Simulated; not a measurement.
Geometry relaxation, with input and output: NaCuTe (part 1 of 2)

The run: geometry relaxation of NaCuTe (P4/nmm, 6 atoms in the cell). Method and program: DFT r2SCAN, scalar-relativistic, plane waves, PAW, no spin polarisation.

The structure derives from an entry of the Crystallography Open Database. It belongs to a series of runs on one base structure; here: volume × 1.06, shape and atoms relaxed. Figures and captions count atoms from 1; the log counts them from 0 in places.

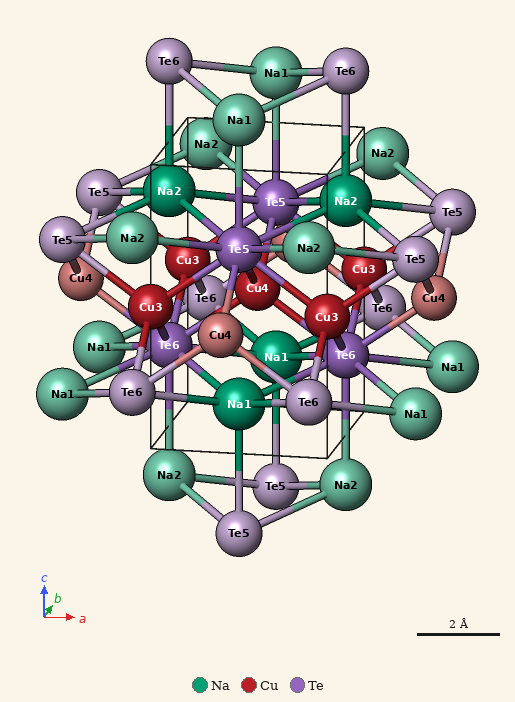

*The starting structure (ball-and-stick view of the cell of the calculation, seen slightly off an axis; neighbours outside the cell are drawn fainter; atoms are numbered from 1 in the order of the input).*

Summary:

```csv
quantity,value
outcome,converged
space group (tolerance 0.01 Å),P4/nmm (129)
electrons treated,88
free energy,−30232.7937 eV
Fermi energy,8.424 eV
gap on the k-point mesh,1.04 eV
pressure,−1.83 GPa
final volume,143.32 Å³
largest force (length of the vector) at the end,0.001 eV/Å
final cell,"a = 4.434 Å, b = 4.434 Å, c = 7.288 Å, α = 90.00°, β = 90.00°, γ = 90.00°"
hardware,"1 thread of Arm Neoverse V2, 24 GiB of memory available, shared host"
wall time,2.1 min
peak memory,0.82 GiB
```

Input file:
```yaml
crystal:
  lattice:
    - [4.4429259372, 0.0, 0.0]
    - [0.0, 4.4429259372, 0.0]
    - [0.0, 0.0, 7.2603532174]
  atoms:
    - { symbol: Na, position: [0.5, 0.0, 0.1746492897] }
    - { symbol: Na, position: [0.0, 0.5, 0.8253507103] }
    - { symbol: Cu, position: [0.0, 0.0, 0.5] }
    - { symbol: Cu, position: [0.5, 0.5, 0.5] }
    - { symbol: Te, position: [0.5, 0.0, 0.7188422678] }
    - { symbol: Te, position: [0.0, 0.5, 0.2811577322] }
basis:
  ecutwfc: 500
kpoints:
  mp_grid: { grid: [6, 6, 4] }
hamiltonian:
  xc: r2scan
scf:
  occupations: { method: gaussian, width: 0.02 }
output:
  forces: true
  stress: true
  eigenvalues: true
  write_density: true
  write_potential: true
  elf: true
  volumetric_format: npy
relax:
  adjacent_minimum: "off"
  f_tol: 0.01
  max_steps: 30
  cell: { stress_tol: 0.1, fix: [volume] }
```

Launch command:
```bash
dft run input.yaml --threads 1 --pin off --max-ram 2560MiB --backend cpu --events-out ev --progress --plain --runs-dir out
```

The program's output:
```
Engine: dft, aarch64-unknown-linux-gnu
Pseudopotentials: kind: paw
Pseudopotential: Na, paw, valence charge 9, recommended cutoff 500 eV (meta_gga), Na.paw
Pseudopotential: Cu, paw, valence charge 19, recommended cutoff 500 eV (meta_gga), Cu.paw
Pseudopotential: Te, paw, valence charge 16, recommended cutoff 500 eV (meta_gga), Te.paw
Functional definition: r2SCAN
  parameter k0 = 0.174
  parameter k1 = 0.065
  parameter a1 = 4.9479
  exchange = r2scan_x(k0 = k0, k1 = k1, a1 = a1)
  correlation = r2scan_c
Crystal: 6 atoms, lattice volume = 143.316 Å³
Basis set: ecut = 500 eV, 3671 PW (Γ), exchange–correlation on 144×144×216 points (64 copies of the dense FFT grid, shifted against one another)
Bands: 53, of which v1, the nominal top of the filled ones, is band 44 counted from 1 (43 counted from 0)
Symmetry: 16 space group operations
Space group: P4/nmm (ITA 129), of the structure as read, at distance tolerance 5.2e-5 Å
k-points: 30 of 144
Non-local potential: Na, projectors of the file, l = 0: 3, l = 1: 2, l = 2: 1
Non-local potential: Cu, projectors of the file, l = 0: 3, l = 1: 2, l = 2: 3, l = 3: 1
Non-local potential: Te, projectors of the file, l = 0: 2, l = 1: 2, l = 2: 2, l = 3: 2
PAW form: soft (Blöchl's): semilocal exchange-correlation on the pseudo side does not see the compensation charge
PAW frozen core: Na, regenerated for the run's functional (the file was generated under x = pbe(κ = 0.804, μ = 0.2195149727645171), c = pbe(β = 0.06672455060314922))
PAW frozen core: Cu, regenerated for the run's functional (the file was generated under x = pbe(κ = 0.804, μ = 0.2195149727645171), c = pbe(β = 0.06672455060314922))
PAW frozen core: Te, regenerated for the run's functional (the file was generated under x = pbe(κ = 0.804, μ = 0.2195149727645171), c = pbe(β = 0.06672455060314922))
PAW one-centre angular grid: Na, 302 points (default); XC on 339 of its mesh's 2595 points in the sphere
PAW one-centre angular grid: Cu, 590 points (default); XC on 160 Gauss nodes
PAW one-centre angular grid: Te, 590 points (default); XC on 160 Gauss nodes
Initial density: superposition of atomic densities (neutral atoms: chi_scale 0, normalization atom), corrected by the library's trained network
Initial wavefunctions: pseudopotential atomic-orbital guess
Functional: x = r2scan, c = r2scan; τ floored in thin density (d = 2e-4 eV/Å³)
SCF iter   1: F=—  HF=-30232.853178 eV  |F-HF|=—  |Δ(HF+E_count)|=         —  Δρ=2.34e-2  dr2=4.88e-1  dr2_τ=2.98e-3  ethr=1.77e-3  ⟨swp⟩=7.4  Hψ=6262  notcnv=0
preconditioner: auto → Resta (q_TF=auto, 2.515 Å⁻¹)  ε∞=5.9  [insulator: Δε(μ)=1.199 eV  Ē_g=8.437 eV  σ=0.020 eV  W_gap=1.00  n_scr=36 (ndim 8)  ℏωp=18.6 eV  f_vac=0.130  D(μ)=0.00/eV (n_scr^D=0)  ε∞_Penn≈5.9]
SCF iter   2: F=—  HF=-30232.852605 eV  |F-HF|=—  |Δ(HF+E_count)|=   5.73e-4  Δρ=1.43e-2  dr2=1.65e-1  dr2_τ=4.01e-3  ethr=5.55e-4  ⟨swp⟩=2.4  Hψ=3368  notcnv=0  defer=75
SCF iter   3: F=—  HF=-30232.793046 eV  |F-HF|=—  |Δ(HF+E_count)|=   5.96e-2  Δρ=5.12e-3  dr2=2.73e-2  dr2_τ=4.43e-4  ethr=1.87e-4  ⟨swp⟩=2.0  Hψ=3030  notcnv=0  defer=75
SCF iter   4: F=—  HF=-30232.788785 eV  |F-HF|=—  |Δ(HF+E_count)|=   4.26e-3  Δρ=7.36e-4  dr2=9.76e-4  dr2_τ=3.39e-5  ethr=3.10e-5  ⟨swp⟩=2.0  Hψ=2311  notcnv=0  defer=75
SCF iter   5: F=—  HF=-30232.789200 eV  |F-HF|=—  |Δ(HF+E_count)|=   4.16e-4  Δρ=4.36e-4  dr2=2.94e-4  dr2_τ=6.79e-6  ethr=1.11e-6  ⟨swp⟩=2.0  Hψ=2029  notcnv=0  defer=75
SCF iter   6: F=—  HF=-30232.789318 eV  |F-HF|=—  |Δ(HF+E_count)|=   1.18e-4  Δρ=1.55e-4  dr2=2.96e-5  dr2_τ=2.66e-7  ethr=3.34e-7  ⟨swp⟩=2.0  Hψ=2055  notcnv=0  defer=75
SCF iter   7: F=—  HF=-30232.789379 eV  |F-HF|=—  |Δ(HF+E_count)|=   6.09e-5  Δρ=4.01e-5  dr2=2.64e-6  dr2_τ=3.02e-8  ethr=3.36e-8  ⟨swp⟩=2.3  Hψ=1979  notcnv=0  defer=75
SCF iter   8: F=—  HF=-30232.789379 eV  |F-HF|=—  |Δ(HF+E_count)|=   3.00e-7  Δρ=8.49e-6  dr2=1.08e-7  dr2_τ=4.94e-9  ethr=3.00e-9  ⟨swp⟩=2.0  Hψ=2413  notcnv=0  defer=75
SCF iter   9: F=-30232.789380 eV  HF=-30232.789380 eV  |F-HF|=1.84e-9  |Δ(HF+E_count)|=   2.14e-8  Δρ=3.11e-6  dr2=1.08e-8  dr2_τ=1.02e-10  ethr=1.14e-10  ⟨swp⟩=14.4  Hψ=11154  notcnv=0
SCF 1 converged in 9 iterations: F = -30232.789380 eV  dr2 = 1.08e-8
  greatest PAW one-centre occupation: 1.000 electrons in one spin orbital (limit 2), on the Na atom at site 1 (counted from 0), in its partial waves of l = 0
relax step   1: F+E_penalty+E_count = -30232.78937950 eV  Δ(F+E_penalty+E_count) = +0.000e0 eV  max|allowed force component| = 1.484e-1 eV/Å  Δτ_max = 0.0000 Å  P = -2.158 GPa  Ω = 143.316 Å³  fix = [volume]  reactions: volume -2.158 GPa  (9 SCF iters, dr2 threshold 1.00e-7 eV, accepted)
Initial density: handed on by an earlier stage of this run
Initial wavefunctions: those handed on with the density
iter 1 solved again at ethr=1.92e-6 eV; its pass at ethr=3.10e-3 eV (dr2=1.69e-3 eV) is discarded
SCF iter   1: F=—  HF=-30232.781044 eV  |F-HF|=—  |Δ(HF+E_count)|=         —  Δρ=1.59e-3  dr2=2.26e-3  dr2_τ=1.99e-2  ethr=1.92e-6  ⟨swp⟩=2.6  Hψ=6974  notcnv=0
preconditioner: auto → Resta (q_TF=auto, 2.515 Å⁻¹)  ε∞=6.1  [insulator: Δε(μ)=1.020 eV  Ē_g=8.222 eV  σ=0.020 eV  W_gap=1.00  n_scr=36 (ndim 8)  ℏωp=18.6 eV  f_vac=0.138  D(μ)=0.00/eV (n_scr^D=0)  ε∞_Penn≈6.1]
SCF iter   2: F=—  HF=-30232.792670 eV  |F-HF|=—  |Δ(HF+E_count)|=   1.16e-2  Δρ=1.02e-3  dr2=1.03e-3  dr2_τ=1.87e-5  ethr=1.92e-6  ⟨swp⟩=2.5  Hψ=3094  notcnv=0
SCF iter   3: F=—  HF=-30232.792508 eV  |F-HF|=—  |Δ(HF+E_count)|=   1.62e-4  Δρ=7.00e-4  dr2=4.42e-4  dr2_τ=4.86e-6  ethr=1.17e-6  ⟨swp⟩=2.0  Hψ=2208  notcnv=0
SCF iter   4: F=—  HF=-30232.792507 eV  |F-HF|=—  |Δ(HF+E_count)|=   7.73e-7  Δρ=1.78e-4  dr2=4.44e-5  dr2_τ=1.70e-6  ethr=5.02e-7  ⟨swp⟩=2.0  Hψ=1949  notcnv=0
SCF iter   5: F=—  HF=-30232.792515 eV  |F-HF|=—  |Δ(HF+E_count)|=   7.17e-6  Δρ=6.87e-5  dr2=9.74e-6  dr2_τ=8.37e-8  ethr=5.04e-8  ⟨swp⟩=1.7  Hψ=1730  notcnv=0
SCF iter   6: F=-30232.792515 eV  HF=-30232.792515 eV  |F-HF|=1.90e-9  |Δ(HF+E_count)|=   6.16e-8  Δρ=1.48e-5  dr2=3.77e-7  dr2_τ=9.28e-9  ethr=6.82e-10  ⟨swp⟩=9.6  Hψ=12197  notcnv=0
SCF 2 converged in 6 iterations: F = -30232.792515 eV  dr2 = 3.77e-7
relax step   2: F+E_penalty+E_count = -30232.79251458 eV  Δ(F+E_penalty+E_count) = -3.135e-3 eV  max|allowed force component| = 7.033e-2 eV/Å  Δτ_max = 0.0333 Å  P = -1.752 GPa  Ω = 143.316 Å³  energy of the carried Pulay correction = -1.548e-17 eV  fix = [volume]  reactions: volume -1.752 GPa  (6 SCF iters, dr2 threshold 6.00e-7 eV, accepted)
Basis set: ecut = 500 eV, 3663 PW (Γ), exchange–correlation on 144×144×216 points (64 copies of the dense FFT grid, shifted against one another)
iter 1 solved again at ethr=5.20e-7 eV; its pass at ethr=3.10e-3 eV (dr2=4.58e-4 eV) is discarded
SCF iter   1: F=—  HF=-30232.791033 eV  |F-HF|=—  |Δ(HF+E_count)|=         —  Δρ=5.69e-4  dr2=5.49e-4  dr2_τ=2.81e-3  ethr=5.20e-7  ⟨swp⟩=2.7  Hψ=7018  notcnv=0
preconditioner: auto → Resta (q_TF=auto, 2.515 Å⁻¹)  ε∞=6.1  [insulator: Δε(μ)=1.039 eV  Ē_g=8.232 eV  σ=0.020 eV  W_gap=1.00  n_scr=36 (ndim 8)  ℏωp=18.6 eV  f_vac=0.138  D(μ)=0.00/eV (n_scr^D=0)  ε∞_Penn≈6.1]
SCF iter   2: F=—  HF=-30232.793598 eV  |F-HF|=—  |Δ(HF+E_count)|=   2.56e-3  Δρ=3.93e-4  dr2=1.63e-4  dr2_τ=5.10e-6  ethr=5.20e-7  ⟨swp⟩=2.0  Hψ=2940  notcnv=0
SCF iter   3: F=—  HF=-30232.793605 eV  |F-HF|=—  |Δ(HF+E_count)|=   7.74e-6  Δρ=3.32e-4  dr2=1.13e-4  dr2_τ=1.57e-6  ethr=1.86e-7  ⟨swp⟩=2.0  Hψ=2850  notcnv=0
SCF iter   4: F=—  HF=-30232.793578 eV  |F-HF|=—  |Δ(HF+E_count)|=   2.70e-5  Δρ=5.20e-5  dr2=6.31e-6  dr2_τ=2.08e-7  ethr=1.29e-7  ⟨swp⟩=2.0  Hψ=2037  notcnv=0
SCF iter   5: F=—  HF=-30232.793579 eV  |F-HF|=—  |Δ(HF+E_count)|=   9.55e-7  Δρ=2.23e-5  dr2=1.52e-6  dr2_τ=2.23e-8  ethr=7.17e-9  ⟨swp⟩=2.5  Hψ=2476  notcnv=0
SCF iter   6: F=-30232.793579 eV  HF=-30232.793579 eV  |F-HF|=4.34e-8  |Δ(HF+E_count)|=   1.43e-7  Δρ=8.08e-6  dr2=1.25e-7  dr2_τ=3.00e-9  ethr=3.51e-10  ⟨swp⟩=7.2  Hψ=10739  notcnv=0
SCF 3 converged in 6 iterations: F = -30232.793579 eV  dr2 = 1.25e-7
relax step   3: F+E_penalty+E_count = -30232.79357920 eV  Δ(F+E_penalty+E_count) = -1.065e-3 eV  max|allowed force component| = 1.118e-2 eV/Å  Δτ_max = 0.0098 Å  P = -1.852 GPa  Ω = 143.316 Å³  energy of the carried Pulay correction = -5.161e-18 eV  fix = [volume]  reactions: volume -1.852 GPa  (6 SCF iters, dr2 threshold 3.09e-7 eV, accepted)
Basis set: ecut = 500 eV, 3631 PW (Γ), exchange–correlation on 144×144×216 points (64 copies of the dense FFT grid, shifted against one another)
iter 1 solved again at ethr=5.64e-7 eV; its pass at ethr=3.10e-3 eV (dr2=4.96e-4 eV) is discarded
SCF iter   1: F=—  HF=-30232.789410 eV  |F-HF|=—  |Δ(HF+E_count)|=         —  Δρ=5.56e-4  dr2=5.18e-4  dr2_τ=2.79e-3  ethr=5.64e-7  ⟨swp⟩=2.9  Hψ=6660  notcnv=0
preconditioner: auto → Resta (q_TF=auto, 2.515 Å⁻¹)  ε∞=6.1  [insulator: Δε(μ)=1.041 eV  Ē_g=8.233 eV  σ=0.020 eV  W_gap=1.00  n_scr=36 (ndim 8)  ℏωp=18.6 eV  f_vac=0.139  D(μ)=0.00/eV (n_scr^D=0)  ε∞_Penn≈6.1]
SCF iter   2: F=—  HF=-30232.793720 eV  |F-HF|=—  |Δ(HF+E_count)|=   4.31e-3  Δρ=3.67e-4  dr2=2.09e-4  dr2_τ=1.09e-5  ethr=5.64e-7  ⟨swp⟩=2.0  Hψ=2940  notcnv=0
SCF iter   3: F=—  HF=-30232.793687 eV  |F-HF|=—  |Δ(HF+E_count)|=   3.31e-5  Δρ=4.43e-4  dr2=1.68e-4  dr2_τ=2.24e-6  ethr=2.37e-7  ⟨swp⟩=2.6  Hψ=2628  notcnv=0
SCF iter   4: F=—  HF=-30232.793645 eV  |F-HF|=—  |Δ(HF+E_count)|=   4.22e-5  Δρ=9.11e-5  dr2=8.75e-6  dr2_τ=1.21e-6  ethr=1.91e-7  ⟨swp⟩=2.0  Hψ=2667  notcnv=0
SCF iter   5: F=—  HF=-30232.793631 eV  |F-HF|=—  |Δ(HF+E_count)|=   1.34e-5  Δρ=3.05e-5  dr2=1.41e-6  dr2_τ=1.30e-7  ethr=9.94e-9  ⟨swp⟩=2.2  Hψ=2345  notcnv=0
SCF iter   6: F=—  HF=-30232.793697 eV  |F-HF|=—  |Δ(HF+E_count)|=   6.51e-5  Δρ=5.91e-6  dr2=8.08e-8  dr2_τ=1.35e-9  ethr=1.61e-9  ⟨swp⟩=2.1  Hψ=2529  notcnv=0
SCF iter   7: F=—  HF=-30232.793697 eV  |F-HF|=—  |Δ(HF+E_count)|=   2.61e-8  Δρ=4.09e-6  dr2=1.69e-8  dr2_τ=5.36e-10  ethr=9.18e-11  ⟨swp⟩=2.0  Hψ=2297  notcnv=0
SCF iter   8: F=-30232.793697 eV  HF=-30232.793697 eV  |F-HF|=1.04e-9  |Δ(HF+E_count)|=   4.57e-9  Δρ=1.31e-6  dr2=1.82e-9  dr2_τ=1.96e-10  ethr=8.87e-12  ⟨swp⟩=7.9  Hψ=8767  notcnv=0
SCF 4 converged in 8 iterations: F = -30232.793697 eV  dr2 = 1.82e-9
relax step   4: F+E_penalty+E_count = -30232.79369663 eV  Δ(F+E_penalty+E_count) = -1.174e-4 eV  max|allowed force component| = 1.371e-3 eV/Å  Δτ_max = 0.0090 Å  P = -1.833 GPa  Ω = 143.316 Å³  fix = [volume]  reactions: volume -1.833 GPa  (8 SCF iters, dr2 threshold 7.81e-9 eV, accepted)
Initial wavefunctions: pseudopotential atomic-orbital guess (no wavefunctions were taken with the density)
iter 1 solved again at ethr=3.54e-7 eV; its pass at ethr=3.10e-3 eV (dr2=3.12e-4 eV) is discarded
SCF iter   1: F=—  HF=-30232.793620 eV  |F-HF|=—  |Δ(HF+E_count)|=         —  Δρ=4.36e-5  dr2=6.14e-8  dr2_τ=3.52e-8  ethr=3.54e-7  ⟨swp⟩=3.5  Hψ=10070  notcnv=0
eigensolver tolerance schedule: the retry pair's looser diagonalisation over-reported the residual by 5069.63 of it (diagonalisation noise at 1.38 of the residual, at the tolerance the schedule requests for it); recorded, not acted on — ethr = c·dr2/N_el stays at c = 1.0e-1
preconditioner: auto → Resta (q_TF=auto, 2.515 Å⁻¹)  ε∞=6.1  [insulator: Δε(μ)=1.038 eV  Ē_g=8.229 eV  σ=0.020 eV  W_gap=1.00  n_scr=36 (ndim 8)  ℏωp=18.6 eV  f_vac=0.139  D(μ)=0.00/eV (n_scr^D=0)  ε∞_Penn≈6.1]
SCF iter   2: F=—  HF=-30232.793693 eV  |F-HF|=—  |Δ(HF+E_count)|=   7.37e-5  Δρ=2.22e-5  dr2=2.31e-8  dr2_τ=2.62e-7  ethr=6.98e-11  ⟨swp⟩=3.1  Hψ=3900  notcnv=0
SCF iter   3: F=—  HF=-30232.793696 eV  |F-HF|=—  |Δ(HF+E_count)|=   2.36e-6  Δρ=8.47e-6  dr2=1.77e-8  dr2_τ=2.83e-8  ethr=2.63e-11  ⟨swp⟩=2.1  Hψ=2912  notcnv=0
SCF iter   4: F=—  HF=-30232.793696 eV  |F-HF|=—  |Δ(HF+E_count)|=   4.62e-7  Δρ=8.37e-7  dr2=3.29e-10  dr2_τ=2.69e-10  ethr=2.01e-11  ⟨swp⟩=2.0  Hψ=2304  notcnv=0
SCF iter   5: F=-30232.793696 eV  HF=-30232.793696 eV  |F-HF|=5.24e-10  |Δ(HF+E_count)|=   4.62e-9  Δρ=3.21e-7  dr2=7.13e-11  dr2_τ=1.84e-11  ethr=1.00e-12  ⟨swp⟩=7.1  Hψ=7535  notcnv=0
SCF 5 converged in 5 iterations: F = -30232.793696 eV  dr2 = 7.13e-11
relax step   5: F+E_penalty+E_count = -30232.79369631 eV  Δ(F+E_penalty+E_count) = +3.257e-7 eV  max|allowed force component| = 1.452e-3 eV/Å  Δτ_max = 0.0000 Å  P = -1.833 GPa  Ω = 143.316 Å³  fix = [volume]  reactions: volume -1.833 GPa  stress off target by 2.66e-2 GPa on what of the cell is left free  SCF on the basis re-selected at this cell (its energy is not comparable with the rows above)  (5 SCF iters)
```

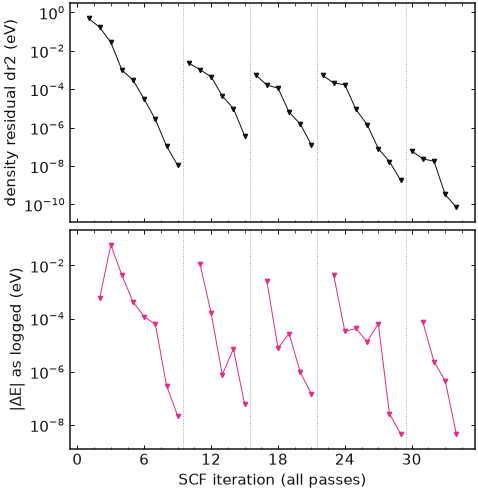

*Convergence of the self-consistent field: density residual dr2 and size of the energy change against the SCF iteration. The dotted lines part the SCF passes of the relaxation: geometry steps, rejected trials and re-solves on a re-selected basis.*

The 5 passes take 5 to 9 iterations each, 34 in all.

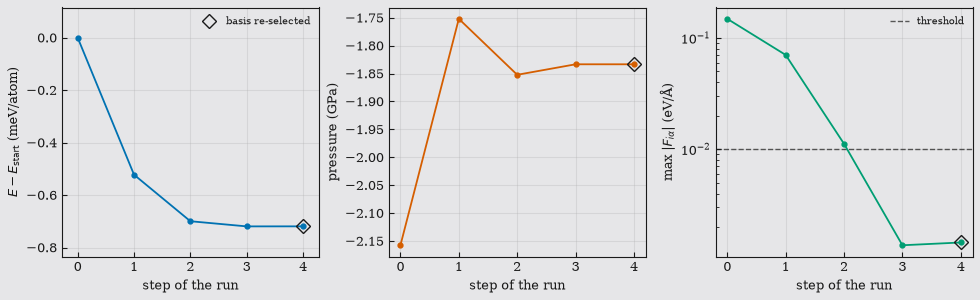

*Progress of the relaxation, step by step (the first geometry is step 0 here and step 1 in the log).*
